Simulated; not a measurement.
Run report: CaH2O2, single-point calculation

The run: single-point calculation of CaH2O2 (P-3m1, 5 atoms in the cell). Method and program: DFT PBE+D3(BJ), scalar-relativistic, plane waves, PAW, no spin polarisation.

The structure derives from an entry of the Crystallography Open Database. Figures and captions count atoms from 1; the log counts them from 0 in places.

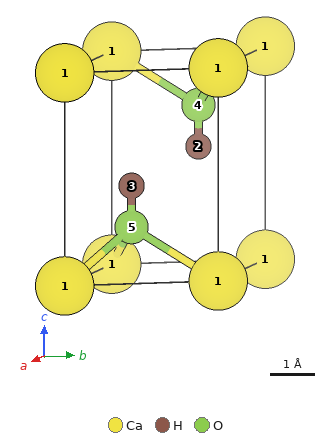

*The structure as given in the input (ball-and-stick view of the cell of the calculation, seen slightly off an axis; atoms are numbered from 1 in the order of the input).*

Input:
```yaml
crystal:
  lattice:
    - [3.589, 0.0, 0.0]
    - [-1.7945, 3.1081651742, 0.0]
    - [0.0, 0.0, 4.911]
  atoms:
    - { symbol: Ca, position: [0.0, 0.0, 0.0] }
    - { symbol: H, position: [0.3333333333, 0.6666666667, 0.5715] }
    - { symbol: H, position: [0.6666666667, 0.3333333333, 0.4285] }
    - { symbol: O, position: [0.3333333333, 0.6666666667, 0.7659] }
    - { symbol: O, position: [0.6666666667, 0.3333333333, 0.2341] }
basis:
  ecutwfc: 420
kpoints:
  mp_grid: { grid: [6, 6, 4] }
hamiltonian:
  xc: pbe
  dispersion: d3bj
scf:
  occupations: { method: gaussian, width: 0.1 }
output:
  forces: true
  stress: true
  eigenvalues: true
```

Command:
```bash
dft run input.yaml --threads 2 --pin off --max-ram 5120MiB --backend cpu --events-out ev --progress --plain --runs-dir out
```

The program's output:
```
Engine: dft, x86_64-unknown-linux-gnu
Pseudopotentials: kind: paw
Pseudopotential: Ca, paw, valence charge 10, recommended cutoff 420 eV (normal), Ca.paw
Pseudopotential: H, paw, valence charge 1, recommended cutoff 420 eV (normal), H.paw
Pseudopotential: O, paw, valence charge 6, recommended cutoff 420 eV (normal), O.paw
Functional definition: PBE
  parameter kappa = 0.804
  parameter beta = 0.06672455060314922
  exchange = pbe_x(kappa = kappa, mu = beta*pi^2/3)
  correlation = pbe_c(beta = beta)
Crystal: 5 atoms, lattice volume = 54.783 Å³
Basis set: ecut = 420 eV, 1055 PW (Γ), exchange–correlation on 48×48×72 points (8 copies of the dense FFT grid, shifted against one another)
Bands: 17, of which v1, the nominal top of the filled ones, is band 12 counted from 1 (11 counted from 0)
Symmetry: 12 space group operations
Space group: P-3m1 (ITA 164), of the structure as read, at distance tolerance 3.8e-5 Å
k-points: 24 of 144
Non-local potential: Ca, projectors of the file, l = 0: 3, l = 1: 2, l = 2: 2
Non-local potential: H, projectors of the file, l = 0: 2, l = 1: 1
Non-local potential: O, projectors of the file, l = 0: 2, l = 1: 2, l = 2: 1
PAW form: soft (Blöchl's): semilocal exchange-correlation on the pseudo side does not see the compensation charge
PAW one-centre angular grid: Ca, 110 points (default); XC on 64 Gauss nodes
PAW one-centre angular grid: H, 110 points (default); XC on 64 Gauss nodes
PAW one-centre angular grid: O, 110 points (default); XC on 64 Gauss nodes
Initial density: superposition of atomic densities (neutral atoms: chi_scale 0, normalization atom), corrected by the library's trained network
Initial wavefunctions: pseudopotential atomic-orbital guess
Functional: x = pbe(κ = 0.804, μ = 0.2195149727645171), c = pbe(β = 0.06672455060314922)
SCF iter   1: F=—  HF=-2988.530989 eV  |F-HF|=—  |Δ(HF+E_count)|=         —  Δρ=8.31e-4  dr2=3.56e-4  ethr=1.77e-3  ⟨swp⟩=7.1  Hψ=2602  notcnv=0
preconditioner: auto → none  [insulator: Δε(μ)=4.264 eV  Ē_g=17.088 eV  σ=0.100 eV  W_gap=1.00  n_scr=8 (ndim 8)  ℏωp=23.5 eV  f_vac=0.055  D(μ)=0.00/eV (n_scr^D=0)  ε∞_Penn≈2.9]
SCF iter   2: F=—  HF=-2988.529855 eV  |F-HF|=—  |Δ(HF+E_count)|=   1.13e-3  Δρ=9.45e-4  dr2=4.97e-4  ethr=1.48e-6  ⟨swp⟩=3.0  Hψ=988  notcnv=0
SCF iter   3: F=—  HF=-2988.529695 eV  |F-HF|=—  |Δ(HF+E_count)|=   1.60e-4  Δρ=4.62e-4  dr2=8.15e-5  ethr=1.48e-6  ⟨swp⟩=2.0  Hψ=521  notcnv=0
SCF iter   4: F=—  HF=-2988.529620 eV  |F-HF|=—  |Δ(HF+E_count)|=   7.50e-5  Δρ=3.56e-4  dr2=7.31e-5  ethr=3.39e-7  ⟨swp⟩=3.2  Hψ=698  notcnv=0
automatic band count: iteration 4 solves 16 bands in place of 17: the levels show a gap, and the empty bands left out lie too high to hold charge; the band table lists the bands solved (type scf.n_extra_bands for more)
SCF iter   5: F=—  HF=-2988.529601 eV  |F-HF|=—  |Δ(HF+E_count)|=   1.86e-5  Δρ=1.14e-4  dr2=1.14e-5  ethr=3.05e-7  ⟨swp⟩=2.0  Hψ=550  notcnv=0
SCF iter   6: F=—  HF=-2988.529597 eV  |F-HF|=—  |Δ(HF+E_count)|=   3.96e-6  Δρ=1.61e-5  dr2=1.88e-7  ethr=4.75e-8  ⟨swp⟩=2.0  Hψ=532  notcnv=0
SCF iter   7: F=-2988.529597 eV  HF=-2988.529597 eV  |F-HF|=1.22e-8  |Δ(HF+E_count)|=   6.14e-8  Δρ=6.06e-6  dr2=1.51e-8  ethr=4.17e-10  ⟨swp⟩=6.2  Hψ=1955  notcnv=0
SCF 1 converged in 7 iterations: F = -2988.529597 eV  dr2 = 1.51e-8
  greatest PAW one-centre occupation: 0.995 electrons in one spin orbital (limit 2), on the Ca atom at site 0 (counted from 0), in its partial waves of l = 0
SCF converged after 7 iterations
Free energy (F): -2988.529597 eV
Harris-Foulkes:  -2988.529597 eV  (|F-HF|=1.22e-8)
Internal energy: -2988.529597 eV  (E = F + TS)
E sigma→0 (E₀):  -2988.529597 eV
Fermi energy:    5.010399 eV
--- Per-component energies (eV) ---
  E_band       = -207.167825
  E_kinetic    = 660.125151
  E_local      = -1674.915496  (includes V_loc(G=0)·N_el)
  E_nonlocal   = 163.400585
  E_hartree    = 583.621469
  E_xc         = -304.345328
  E_vxc        = -384.628246  (∫ρ·V_xc dr)
  E_paw        = -1176.538597  (= ΣΔE_a)
  E_vpaw       = -138.391649  (= ΣTr[D̂ρ^β])
  E_aug_tail   = 0.002430  (compensation charges beyond the density's cutoff)
  E_ewald      = -1239.294773
  E_disp       = -0.585038  (pairwise vdW)
  E_smearing   = -0.000000  (= −TS)
  E_closure    = -0.000000  (closes the sum)
  Σ components = -2988.529597   (vs F -2988.529597, Δ=0.00e0)
--- Forces (eV/Å), atoms counted from 1 ---
  atom   1  Ca     0.00000000    -0.00000000     0.00000000
  atom   2  H     -0.00000000     0.00000000    -0.80316440
  atom   3  H      0.00000000    -0.00000000     0.80316440
  atom   4  O      0.00000000    -0.00000000     0.77091197
  atom   5  O     -0.00000000     0.00000000    -0.77091197
  max |Σ_I F_I| component: 1.11e-16 eV/Å
--- Stress (GPa, compression-positive) ---
       -0.292562       0.000000       0.000000
       -0.000000      -0.292562       0.000000
        0.000000       0.000000       3.418678
  P = ⅓ Tr σ = 0.9445 GPa (9.445 kbar)
--- Band table (eV; the first three rows and the last of 24) ---
  k-point 0: bands = ["-34.2493", "-15.7873", "-15.1539", "-15.1539", "-14.5327", "-13.3858", "-2.6240", "-0.6191", "1.7707", "1.7707", "2.8731", "2.8731", "7.1461", "10.4183", "10.8267", "10.8267"]
  k-point 1: bands = ["-34.2492", "-15.8525", "-15.1537", "-15.1537", "-14.3521", "-13.5097", "-2.3929", "-0.9847", "1.8374", "1.8374", "2.7837", "2.7837", "7.7738", "10.2721", "10.7508", "10.7508"]
  k-point 2: bands = ["-34.2490", "-15.9091", "-15.1535", "-15.1535", "-14.1011", "-13.7128", "-1.9037", "-1.5989", "1.9190", "1.9190", "2.6798", "2.6798", "8.6551", "10.0919", "10.6775", "10.6775"]
  k-point 23: bands = ["-34.2055", "-15.7451", "-15.7451", "-15.3101", "-13.7288", "-13.7288", "-1.6049", "-1.6049", "1.8057", "1.8057", "1.8774", "2.0526", "10.7959", "10.7959", "11.0897", "12.0337"]
```

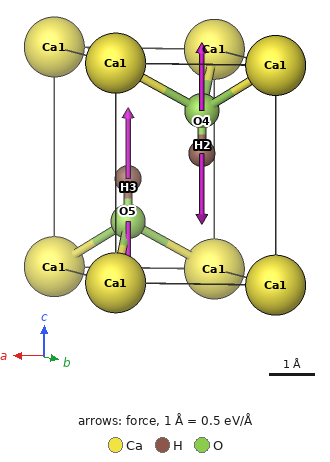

*Forces on the atoms as pink arrows (ball-and-stick view of the cell of the calculation, seen at an oblique angle; atoms are numbered from 1 in the order of the input).*

The largest act on H2, H3 (0.80 eV/Å); O4, O5 (0.77 eV/Å). The geometry is not a stationary point of this energy.

Results in brief:

| quantity | value |
| --- | --- |
| outcome | converged |
| space group (tolerance 0.01 Å) | P-3m1 (164) |
| electrons treated | 24 |
| free energy | −2988.5296 eV |
| Fermi energy | 5.010 eV |
| gap on the k-point mesh | 4.27 eV |
| pressure | 0.94 GPa |
| largest force (length of the vector) | 0.803 eV/Å |
| hardware | 2 threads of Intel Xeon @ 2.50GHz (Skylake/Cascade Lake), 16 GiB of memory available, shared host |
| wall time | 0.99 s (CPU time 1.7 s) |
| peak memory | 0.35 GiB |
